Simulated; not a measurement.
**LiNbO₃: geometry relaxation (part 1 of 2)**

LiNbO₃ (R3c, 10 atoms in the cell), computed with DFT PBE, scalar-relativistic, plane waves, PAW, no spin polarisation.

The structure derives from an entry of the Crystallography Open Database.

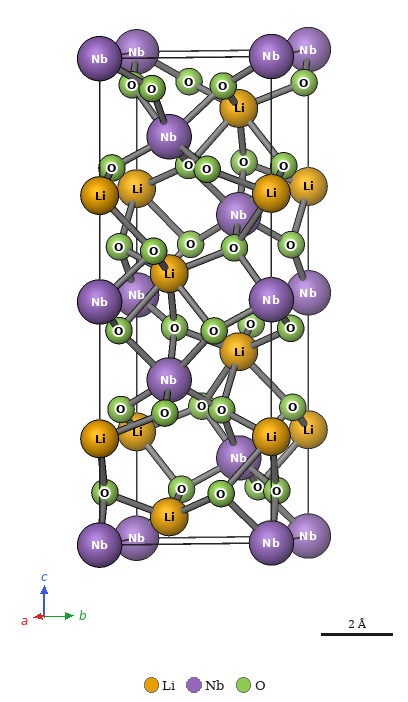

*The input geometry (ball-and-stick view of the cell 3 times as large as that of the calculation, set on its symmetry axes, seen at an oblique angle). An atom can appear more than once, as a periodic image.*

Near neighbours in the periodic cell (some may lie outside the picture): Li has 6 O at 2.07 to 2.24 Å; Nb has 6 O at 1.88 to 2.13 Å; O has 2 Li at 2.07 to 2.24 Å and 2 Nb at 1.88 to 2.13 Å.

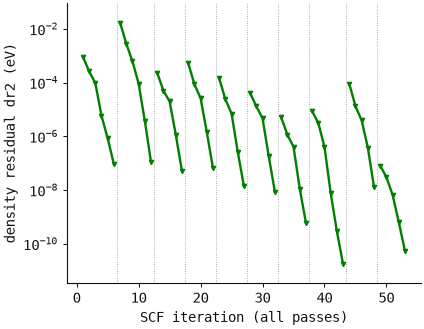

*Convergence of the self-consistent field: density residual dr2 against the SCF iteration. The dotted lines part the SCF passes of the relaxation: geometry steps, rejected trials and re-solves on a re-selected basis.*

The 10 passes take 5 to 6 iterations each, 53 in all.

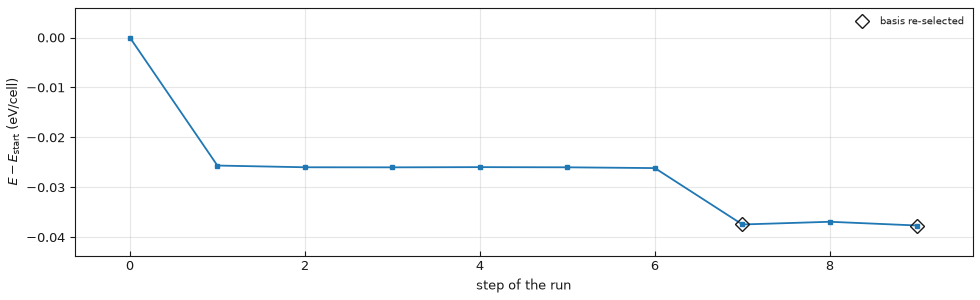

*Progress of the relaxation, step by step (the first geometry is step 0 here and step 1 in the log).*

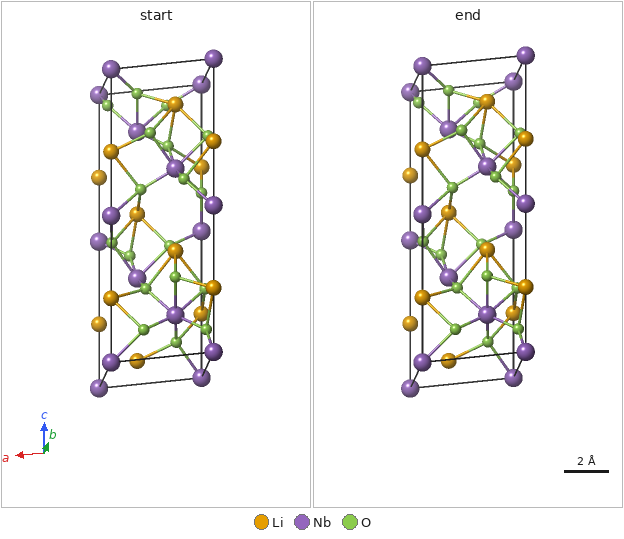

*Before (left) and after (right) the relaxation, at one scale (ball-and-stick view of the cell 3 times as large as that of the calculation, set on its symmetry axes, seen at an oblique angle).*

The largest moves relative to the cell, 0.009 Å, are those of O5, O6, O7, O8, O9 and O10. Largest moves by element: O 0.009 Å, Nb 0.006 Å, Li 0.001 Å. The drawn cell changes as follows: a = b 5.152 → 5.190 Å (+0.7 %), c 13.869 → 14.014 Å (+1.0 %); the volume changes by +2.5 %. Distances before and after: Nb3–O10 2.128 → 2.159 Å, Li1–O5 2.243 → 2.267 Å, Li1–O10 2.069 → 2.082 Å, Nb3–O5 1.878 → 1.885 Å. The space group stays R3c (No. 161). After 7 geometry steps the energy has fallen by 36.9 meV per cell of the calculation. The largest force component goes from 0.2 to 0.0032 eV/Å. Pressure: 4.64 GPa at the start and −0.01 GPa at the end. The energy change given includes the shifts at the re-selections in mid-walk, which come without any move. A last SCF at the same geometry on a re-selected plane-wave basis shifts the energy by −0.7 meV per cell of the calculation. (Atoms are counted from 1 in the order of the input.)

The input and output of the run follow.

Input file:
```yaml
crystal:
  lattice:
    - [2.5758, 1.4871388234, 4.623]
    - [-2.5758, 1.4871388234, 4.623]
    - [0.0, -2.9742776468, 4.623]
  atoms:
    - { symbol: Li, position: [0.2815, 0.2815, 0.2815] }
    - { symbol: Li, position: [0.7815, 0.7815, 0.7815] }
    - { symbol: Nb, position: [5.5e-05, 5.5e-05, 5.5e-05] }
    - { symbol: Nb, position: [0.500055, 0.500055, 0.500055] }
    - { symbol: O, position: [0.11231, 0.35836, 0.71959] }
    - { symbol: O, position: [0.71959, 0.11231, 0.35836] }
    - { symbol: O, position: [0.35836, 0.71959, 0.11231] }
    - { symbol: O, position: [0.21959, 0.85836, 0.61231] }
    - { symbol: O, position: [0.85836, 0.61231, 0.21959] }
    - { symbol: O, position: [0.61231, 0.21959, 0.85836] }
basis:
  ecutwfc: 420
kpoints:
  mp_grid: { grid: [6, 6, 6] }
hamiltonian:
  xc: pbe
scf:
  occupations: { method: gaussian, width: 0.02 }
output:
  forces: true
  stress: true
  eigenvalues: true
relax:
  adjacent_minimum: "off"
  f_tol: 0.005
  max_steps: 80
  cell: { stress_tol: 0.05 }
```

Launched with:
```bash
dft run input.yaml --threads 2 --pin off --max-ram 5120MiB --backend cpu --events-out ev --progress --plain --runs-dir out
```

What the program printed:
```
Engine: dft, x86_64-unknown-linux-gnu
Pseudopotentials: kind: paw
Pseudopotential: Li, paw, valence charge 3, recommended cutoff 420 eV (normal), Li.paw
Pseudopotential: Nb, paw, valence charge 13, recommended cutoff 420 eV (normal), Nb.paw
Pseudopotential: O, paw, valence charge 6, recommended cutoff 420 eV (normal), O.paw
Functional definition: PBE
  parameter kappa = 0.804
  parameter beta = 0.06672455060314922
  exchange = pbe_x(kappa = kappa, mu = beta*pi^2/3)
  correlation = pbe_c(beta = beta)
Crystal: 10 atoms, lattice volume = 106.252 Å³
Basis set: ecut = 420 eV, 2091 PW (Γ), exchange–correlation on 80×80×80 points (8 copies of the dense FFT grid, shifted against one another)
Bands: 44, of which v1, the nominal top of the filled ones, is band 34 counted from 1 (33 counted from 0)
Symmetry: 6 space group operations
Space group: R3c (ITA 161), of the structure as read, at distance tolerance 4.7e-5 Å
k-points: 32 of 216 (time reversal used)
Non-local potential: Li, projectors of the file, l = 0: 3, l = 1: 2, l = 2: 1
Non-local potential: Nb, projectors of the file, l = 0: 3, l = 1: 2, l = 2: 2, l = 3: 1
Non-local potential: O, projectors of the file, l = 0: 2, l = 1: 2, l = 2: 1
PAW form: soft (Blöchl's): semilocal exchange-correlation on the pseudo side does not see the compensation charge
PAW one-centre angular grid: Li, 110 points (default); XC on 64 Gauss nodes
PAW one-centre angular grid: Nb, 590 points (default); XC on 64 Gauss nodes
PAW one-centre angular grid: O, 110 points (default); XC on 64 Gauss nodes
Initial density: superposition of atomic densities (neutral atoms: chi_scale 0, normalization atom), corrected by the library's trained network
Initial wavefunctions: pseudopotential atomic-orbital guess
Functional: x = pbe(κ = 0.804, μ = 0.2195149727645171), c = pbe(β = 0.06672455060314922)
SCF iter   1: F=—  HF=-12929.441105 eV  |F-HF|=—  |Δ(HF+E_count)|=         —  Δρ=1.57e-3  dr2=9.09e-4  ethr=1.77e-3  ⟨swp⟩=6.2  Hψ=5740  notcnv=0  defer=1
preconditioner: auto → Resta (q_TF=auto, 2.533 Å⁻¹)  ε∞=5.5  [insulator: Δε(μ)=3.601 eV  Ē_g=11.714 eV  σ=0.020 eV  W_gap=1.00  n_scr=26 (ndim 8)  ℏωp=25.0 eV  f_vac=0.019  D(μ)=0.00/eV (n_scr^D=0)  ε∞_Penn≈5.5]
SCF iter   2: F=—  HF=-12929.442631 eV  |F-HF|=—  |Δ(HF+E_count)|=   1.53e-3  Δρ=8.60e-4  dr2=2.61e-4  ethr=1.34e-6  ⟨swp⟩=2.0  Hψ=2536  notcnv=0  defer=104
SCF iter   3: F=—  HF=-12929.443260 eV  |F-HF|=—  |Δ(HF+E_count)|=   6.29e-4  Δρ=3.81e-4  dr2=9.66e-5  ethr=3.84e-7  ⟨swp⟩=2.1  Hψ=2039  notcnv=0  defer=104
SCF iter   4: F=—  HF=-12929.443337 eV  |F-HF|=—  |Δ(HF+E_count)|=   7.72e-5  Δρ=6.95e-5  dr2=5.81e-6  ethr=1.42e-7  ⟨swp⟩=2.0  Hψ=1859  notcnv=0  defer=104
SCF iter   5: F=—  HF=-12929.443342 eV  |F-HF|=—  |Δ(HF+E_count)|=   4.61e-6  Δρ=2.43e-5  dr2=8.34e-7  ethr=8.55e-9  ⟨swp⟩=2.1  Hψ=1883  notcnv=0  defer=104
SCF iter   6: F=-12929.443342 eV  HF=-12929.443342 eV  |F-HF|=7.29e-8  |Δ(HF+E_count)|=   8.34e-7  Δρ=8.53e-6  dr2=9.03e-8  ethr=1.47e-10  ⟨swp⟩=8.1  Hψ=6270  notcnv=0
SCF 1 converged in 6 iterations: F = -12929.443342 eV  dr2 = 9.03e-8
  greatest PAW one-centre occupation: 1.000 electrons in one spin orbital (limit 2), on the Li atom at site 1 (counted from 0), in its partial waves of l = 0
relax step   1: F+E_penalty+E_count = -12929.44334247 eV  Δ(F+E_penalty+E_count) = +0.000e0 eV  max|allowed force component| = 1.998e-1 eV/Å  Δτ_max = 0.0000 Å  P = +4.635 GPa  Ω = 106.252 Å³  (6 SCF iters, dr2 threshold 1.00e-7 eV, accepted)
Crystal: 10 atoms, lattice volume = 108.451 Å³
Basis set: ecut = 420 eV, 2127 PW (Γ), exchange–correlation on 80×80×80 points (8 copies of the dense FFT grid, shifted against one another)
Initial density: handed on by an earlier stage of this run
Initial wavefunctions: those handed on with the density
iter 1 solved again at ethr=2.51e-5 eV; its pass at ethr=3.10e-3 eV (dr2=1.71e-2 eV) is discarded
SCF iter   1: F=—  HF=-12929.472858 eV  |F-HF|=—  |Δ(HF+E_count)|=         —  Δρ=4.63e-3  dr2=1.71e-2  ethr=2.51e-5  ⟨swp⟩=2.9  Hψ=6030  notcnv=0
preconditioner: auto → Resta (q_TF=auto, 2.524 Å⁻¹)  ε∞=5.6  [insulator: Δε(μ)=3.486 eV  Ē_g=11.505 eV  σ=0.020 eV  W_gap=1.00  n_scr=26 (ndim 8)  ℏωp=24.7 eV  f_vac=0.023  D(μ)=0.00/eV (n_scr^D=0)  ε∞_Penn≈5.6]
SCF iter   2: F=—  HF=-12929.469358 eV  |F-HF|=—  |Δ(HF+E_count)|=   3.50e-3  Δρ=1.74e-3  dr2=2.82e-3  ethr=2.51e-5  ⟨swp⟩=2.2  Hψ=2391  notcnv=0
SCF iter   3: F=—  HF=-12929.468984 eV  |F-HF|=—  |Δ(HF+E_count)|=   3.74e-4  Δρ=8.66e-4  dr2=6.15e-4  ethr=4.15e-6  ⟨swp⟩=2.5  Hψ=2036  notcnv=0
SCF iter   4: F=—  HF=-12929.468961 eV  |F-HF|=—  |Δ(HF+E_count)|=   2.33e-5  Δρ=2.94e-4  dr2=8.98e-5  ethr=9.04e-7  ⟨swp⟩=2.0  Hψ=2306  notcnv=0
SCF iter   5: F=—  HF=-12929.468974 eV  |F-HF|=—  |Δ(HF+E_count)|=   1.32e-5  Δρ=4.50e-5  dr2=3.66e-6  ethr=1.32e-7  ⟨swp⟩=2.0  Hψ=1943  notcnv=0
SCF iter   6: F=-12929.468977 eV  HF=-12929.468976 eV  |F-HF|=1.13e-7  |Δ(HF+E_count)|=   2.28e-6  Δρ=7.73e-6  dr2=1.06e-7  ethr=1.47e-9  ⟨swp⟩=6.1  Hψ=5470  notcnv=0
SCF 2 converged in 6 iterations: F = -12929.468977 eV  dr2 = 1.06e-7
  greatest PAW one-centre occupation: 1.000 electrons in one spin orbital (limit 2), on the Li atom at site 0 (counted from 0), in its partial waves of l = 0
relax step   2: F+E_penalty+E_count = -12929.46897651 eV  Δ(F+E_penalty+E_count) = -2.563e-2 eV  max|allowed force component| = 1.231e-1 eV/Å  Δτ_max = 0.0108 Å  P = +0.028 GPa  Ω = 108.451 Å³  energy of the carried Pulay correction = -8.783e-3 eV  (6 SCF iters, dr2 threshold 1.00e-6 eV, accepted)
Crystal: 10 atoms, lattice volume = 108.594 Å³
iter 1 solved again at ethr=3.13e-7 eV; its pass at ethr=3.10e-3 eV (dr2=2.13e-4 eV) is discarded
SCF iter   1: F=—  HF=-12929.469344 eV  |F-HF|=—  |Δ(HF+E_count)|=         —  Δρ=6.37e-4  dr2=2.28e-4  ethr=3.13e-7  ⟨swp⟩=2.6  Hψ=5854  notcnv=0
preconditioner: auto → Resta (q_TF=auto, 2.524 Å⁻¹)  ε∞=5.6  [insulator: Δε(μ)=3.525 eV  Ē_g=11.517 eV  σ=0.020 eV  W_gap=1.00  n_scr=26 (ndim 8)  ℏωp=24.7 eV  f_vac=0.021  D(μ)=0.00/eV (n_scr^D=0)  ε∞_Penn≈5.6]
SCF iter   2: F=—  HF=-12929.469319 eV  |F-HF|=—  |Δ(HF+E_count)|=   2.48e-5  Δρ=3.31e-4  dr2=4.93e-5  ethr=3.13e-7  ⟨swp⟩=2.7  Hψ=2361  notcnv=0
SCF iter   3: F=—  HF=-12929.469325 eV  |F-HF|=—  |Δ(HF+E_count)|=   5.60e-6  Δρ=1.46e-4  dr2=1.98e-5  ethr=7.24e-8  ⟨swp⟩=2.0  Hψ=1981  notcnv=0
SCF iter   4: F=—  HF=-12929.469323 eV  |F-HF|=—  |Δ(HF+E_count)|=   1.66e-6  Δρ=3.05e-5  dr2=1.11e-6  ethr=2.91e-8  ⟨swp⟩=2.7  Hψ=2118  notcnv=0
SCF iter   5: F=-12929.469323 eV  HF=-12929.469323 eV  |F-HF|=2.29e-8  |Δ(HF+E_count)|=   1.23e-7  Δρ=6.72e-6  dr2=4.92e-8  ethr=1.39e-9  ⟨swp⟩=5.1  Hψ=4882  notcnv=0
SCF 3 converged in 5 iterations: F = -12929.469323 eV  dr2 = 4.92e-8
relax step   3: F+E_penalty+E_count = -12929.46932332 eV  Δ(F+E_penalty+E_count) = -3.468e-4 eV  max|allowed force component| = 8.936e-2 eV/Å  Δτ_max = 0.0048 Å  P = -0.034 GPa  Ω = 108.594 Å³  energy of the carried Pulay correction = -9.347e-3 eV  (5 SCF iters, dr2 threshold 9.47e-7 eV, accepted)
Crystal: 10 atoms, lattice volume = 108.768 Å³
Basis set: ecut = 420 eV, 2139 PW (Γ), exchange–correlation on 80×80×80 points (8 copies of the dense FFT grid, shifted against one another)
iter 1 solved again at ethr=7.66e-7 eV; its pass at ethr=3.10e-3 eV (dr2=5.21e-4 eV) is discarded
SCF iter   1: F=—  HF=-12929.469439 eV  |F-HF|=—  |Δ(HF+E_count)|=         —  Δρ=6.97e-4  dr2=5.25e-4  ethr=7.66e-7  ⟨swp⟩=2.9  Hψ=5876  notcnv=0
preconditioner: auto → Resta (q_TF=auto, 2.523 Å⁻¹)  ε∞=5.6  [insulator: Δε(μ)=3.542 eV  Ē_g=11.518 eV  σ=0.020 eV  W_gap=1.00  n_scr=26 (ndim 8)  ℏωp=24.7 eV  f_vac=0.021  D(μ)=0.00/eV (n_scr^D=0)  ε∞_Penn≈5.6]
SCF iter   2: F=—  HF=-12929.469356 eV  |F-HF|=—  |Δ(HF+E_count)|=   8.28e-5  Δρ=3.57e-4  dr2=8.65e-5  ethr=7.66e-7  ⟨swp⟩=2.8  Hψ=2241  notcnv=0
SCF iter   3: F=—  HF=-12929.469340 eV  |F-HF|=—  |Δ(HF+E_count)|=   1.60e-5  Δρ=1.63e-4  dr2=2.58e-5  ethr=1.27e-7  ⟨swp⟩=2.0  Hψ=1925  notcnv=0
SCF iter   4: F=—  HF=-12929.469338 eV  |F-HF|=—  |Δ(HF+E_count)|=   2.03e-6  Δρ=3.22e-5  dr2=1.42e-6  ethr=3.80e-8  ⟨swp⟩=2.6  Hψ=1958  notcnv=0
SCF iter   5: F=-12929.469338 eV  HF=-12929.469338 eV  |F-HF|=1.70e-8  |Δ(HF+E_count)|=   2.16e-8  Δρ=7.32e-6  dr2=6.42e-8  ethr=7.34e-10  ⟨swp⟩=5.7  Hψ=5505  notcnv=0
SCF 4 converged in 5 iterations: F = -12929.469338 eV  dr2 = 6.42e-8
relax step   4: F+E_penalty+E_count = -12929.46933815 eV  Δ(F+E_penalty+E_count) = -1.483e-5 eV  max|allowed force component| = 3.865e-2 eV/Å  Δτ_max = 0.0049 Å  P = -0.040 GPa  Ω = 108.768 Å³  energy of the carried Pulay correction = -1.003e-2 eV  (5 SCF iters, dr2 threshold 4.99e-7 eV, accepted)
Crystal: 10 atoms, lattice volume = 108.826 Å³
iter 1 solved again at ethr=1.95e-7 eV; its pass at ethr=3.10e-3 eV (dr2=1.32e-4 eV) is discarded
SCF iter   1: F=—  HF=-12929.469340 eV  |F-HF|=—  |Δ(HF+E_count)|=         —  Δρ=3.20e-4  dr2=1.43e-4  ethr=1.95e-7  ⟨swp⟩=2.9  Hψ=5598  notcnv=0
preconditioner: auto → Resta (q_TF=auto, 2.523 Å⁻¹)  ε∞=5.6  [insulator: Δε(μ)=3.558 eV  Ē_g=11.523 eV  σ=0.020 eV  W_gap=1.00  n_scr=26 (ndim 8)  ℏωp=24.7 eV  f_vac=0.021  D(μ)=0.00/eV (n_scr^D=0)  ε∞_Penn≈5.6]
SCF iter   2: F=—  HF=-12929.469312 eV  |F-HF|=—  |Δ(HF+E_count)|=   2.76e-5  Δρ=1.64e-4  dr2=2.38e-5  ethr=1.95e-7  ⟨swp⟩=2.4  Hψ=2094  notcnv=0
SCF iter   3: F=—  HF=-12929.469299 eV  |F-HF|=—  |Δ(HF+E_count)|=   1.32e-5  Δρ=7.39e-5  dr2=6.89e-6  ethr=3.50e-8  ⟨swp⟩=2.0  Hψ=1994  notcnv=0
SCF iter   4: F=—  HF=-12929.469297 eV  |F-HF|=—  |Δ(HF+E_count)|=   1.57e-6  Δρ=1.57e-5  dr2=2.58e-7  ethr=1.01e-8  ⟨swp⟩=2.1  Hψ=1938  notcnv=0
SCF iter   5: F=-12929.469297 eV  HF=-12929.469297 eV  |F-HF|=3.42e-9  |Δ(HF+E_count)|=   1.36e-9  Δρ=3.13e-6  dr2=1.36e-8  ethr=1.37e-10  ⟨swp⟩=5.0  Hψ=5458  notcnv=0
SCF 5 converged in 5 iterations: F = -12929.469297 eV  dr2 = 1.36e-8
relax step   5: F+E_penalty+E_count = -12929.46929719 eV  Δ(F+E_penalty+E_count) = +4.096e-5 eV  max|allowed force component| = 1.301e-2 eV/Å  Δτ_max = 0.0014 Å  P = -0.014 GPa  Ω = 108.826 Å³  energy of the carried Pulay correction = -1.026e-2 eV  (5 SCF iters, dr2 threshold 9.34e-8 eV, accepted)
Crystal: 10 atoms, lattice volume = 108.831 Å³
iter 1 solved again at ethr=5.64e-8 eV; its pass at ethr=3.10e-3 eV (dr2=3.83e-5 eV) is discarded
SCF iter   1: F=—  HF=-12929.469340 eV  |F-HF|=—  |Δ(HF+E_count)|=         —  Δρ=2.48e-4  dr2=4.03e-5  ethr=5.64e-8  ⟨swp⟩=2.0  Hψ=5148  notcnv=0
preconditioner: auto → Resta (q_TF=auto, 2.523 Å⁻¹)  ε∞=5.6  [insulator: Δε(μ)=3.570 eV  Ē_g=11.524 eV  σ=0.020 eV  W_gap=1.00  n_scr=26 (ndim 8)  ℏωp=24.7 eV  f_vac=0.021  D(μ)=0.00/eV (n_scr^D=0)  ε∞_Penn≈5.6]
SCF iter   2: F=—  HF=-12929.469331 eV  |F-HF|=—  |Δ(HF+E_count)|=   9.07e-6  Δρ=1.33e-4  dr2=1.29e-5  ethr=5.64e-8  ⟨swp⟩=2.5  Hψ=2080  notcnv=0
SCF iter   3: F=—  HF=-12929.469330 eV  |F-HF|=—  |Δ(HF+E_count)|=   1.03e-6  Δρ=6.98e-5  dr2=4.66e-6  ethr=1.89e-8  ⟨swp⟩=2.3  Hψ=2043  notcnv=0
SCF iter   4: F=—  HF=-12929.469331 eV  |F-HF|=—  |Δ(HF+E_count)|=   1.04e-6  Δρ=1.32e-5  dr2=1.79e-7  ethr=6.86e-9  ⟨swp⟩=2.3  Hψ=2036  notcnv=0
SCF iter   5: F=-12929.469331 eV  HF=-12929.469331 eV  |F-HF|=4.43e-9  |Δ(HF+E_count)|=   4.03e-8  Δρ=2.53e-6  dr2=8.34e-9  ethr=1.56e-11  ⟨swp⟩=3.1  Hψ=5385  notcnv=0
SCF 6 converged in 5 iterations: F = -12929.469331 eV  dr2 = 8.34e-9
relax step   6: F+E_penalty+E_count = -12929.46933112 eV  Δ(F+E_penalty+E_count) = -3.393e-5 eV  max|allowed force component| = 3.709e-3 eV/Å  Δτ_max = 0.0026 Å  P = -0.053 GPa  Ω = 108.831 Å³  energy of the carried Pulay correction = -1.028e-2 eV  (5 SCF iters, dr2 threshold 1.06e-8 eV, accepted)
Crystal: 10 atoms, lattice volume = 108.794 Å³
iter 1 solved again at ethr=8.90e-9 eV; its pass at ethr=3.10e-3 eV (dr2=6.05e-6 eV) is discarded
SCF iter   1: F=—  HF=-12929.469496 eV  |F-HF|=—  |Δ(HF+E_count)|=         —  Δρ=7.93e-5  dr2=5.19e-6  ethr=8.90e-9  ⟨swp⟩=2.1  Hψ=5767  notcnv=0
preconditioner: auto → Resta (q_TF=auto, 2.523 Å⁻¹)  ε∞=5.6  [insulator: Δε(μ)=3.572 eV  Ē_g=11.527 eV  σ=0.020 eV  W_gap=1.00  n_scr=26 (ndim 8)  ℏωp=24.7 eV  f_vac=0.021  D(μ)=0.00/eV (n_scr^D=0)  ε∞_Penn≈5.6]
SCF iter   2: F=—  HF=-12929.469488 eV  |F-HF|=—  |Δ(HF+E_count)|=   8.45e-6  Δρ=3.99e-5  dr2=1.15e-6  ethr=7.64e-9  ⟨swp⟩=2.0  Hψ=1956  notcnv=0
SCF iter   3: F=—  HF=-12929.469487 eV  |F-HF|=—  |Δ(HF+E_count)|=   1.10e-7  Δρ=2.08e-5  dr2=4.04e-7  ethr=1.69e-9  ⟨swp⟩=2.3  Hψ=2051  notcnv=0
SCF iter   4: F=—  HF=-12929.469487 eV  |F-HF|=—  |Δ(HF+E_count)|=   2.60e-8  Δρ=3.25e-6  dr2=1.13e-8  ethr=5.95e-10  ⟨swp⟩=2.5  Hψ=2273  notcnv=0
SCF iter   5: F=-12929.469487 eV  HF=-12929.469487 eV  |F-HF|=2.82e-10  |Δ(HF+E_count)|=   2.82e-9  Δρ=7.48e-7  dr2=6.04e-10  ethr=1.65e-11  ⟨swp⟩=4.0  Hψ=4141  notcnv=0
SCF 7 converged in 5 iterations: F = -12929.469487 eV  dr2 = 6.04e-10
relax step   7: F+E_penalty+E_count = -12929.46948739 eV  Δ(F+E_penalty+E_count) = -1.563e-4 eV  max|allowed force component| = 9.784e-4 eV/Å  Δτ_max = 0.0005 Å  P = -0.002 GPa  Ω = 108.794 Å³  energy of the carried Pulay correction = -1.014e-2 eV  (5 SCF iters, dr2 threshold 1.12e-8 eV, accepted)
Initial wavefunctions: pseudopotential atomic-orbital guess (no wavefunctions were taken with the density)
iter 1 solved again at ethr=4.69e-8 eV; its pass at ethr=3.10e-3 eV (dr2=3.19e-5 eV) is discarded
SCF iter   1: F=—  HF=-12929.480371 eV  |F-HF|=—  |Δ(HF+E_count)|=         —  Δρ=2.68e-4  dr2=8.58e-6  ethr=4.69e-8  ⟨swp⟩=3.3  Hψ=9437  notcnv=0
preconditioner: auto → Resta (q_TF=auto, 2.523 Å⁻¹)  ε∞=5.6  [insulator: Δε(μ)=3.571 eV  Ē_g=11.527 eV  σ=0.020 eV  W_gap=1.00  n_scr=26 (ndim 8)  ℏωp=24.7 eV  f_vac=0.021  D(μ)=0.00/eV (n_scr^D=0)  ε∞_Penn≈5.6]
SCF iter   2: F=—  HF=-12929.480675 eV  |F-HF|=—  |Δ(HF+E_count)|=   3.04e-4  Δρ=1.32e-4  dr2=3.12e-6  ethr=1.26e-8  ⟨swp⟩=2.2  Hψ=2166  notcnv=0
SCF iter   3: F=—  HF=-12929.480762 eV  |F-HF|=—  |Δ(HF+E_count)|=   8.67e-5  Δρ=6.06e-5  dr2=4.00e-7  ethr=4.58e-9  ⟨swp⟩=2.8  Hψ=2000  notcnv=0
SCF iter   4: F=—  HF=-12929.480782 eV  |F-HF|=—  |Δ(HF+E_count)|=   2.08e-5  Δρ=3.94e-6  dr2=7.66e-9  ethr=5.89e-10  ⟨swp⟩=2.0  Hψ=2176  notcnv=0
SCF iter   5: F=—  HF=-12929.480783 eV  |F-HF|=—  |Δ(HF+E_count)|=   1.27e-8  Δρ=5.25e-7  dr2=2.88e-10  ethr=1.13e-11  ⟨swp⟩=2.0  Hψ=1984  notcnv=0
SCF iter   6: F=-12929.480783 eV  HF=-12929.480783 eV  |F-HF|=0.00e0  |Δ(HF+E_count)|=  8.39e-10  Δρ=1.18e-7  dr2=1.73e-11  ethr=1.00e-12  ⟨swp⟩=4.0  Hψ=4387  notcnv=0
SCF 8 converged in 6 iterations: F = -12929.480783 eV  dr2 = 1.73e-11
```

A run of the PBE cell relaxation behind this (10 atoms in its input) needed 34 s of wall time on 2 threads of Intel Xeon 6975P-C (Granite Rapids), with a peak memory of 0.5 GiB. The host was shared, so the time is rough. The program was a development build.
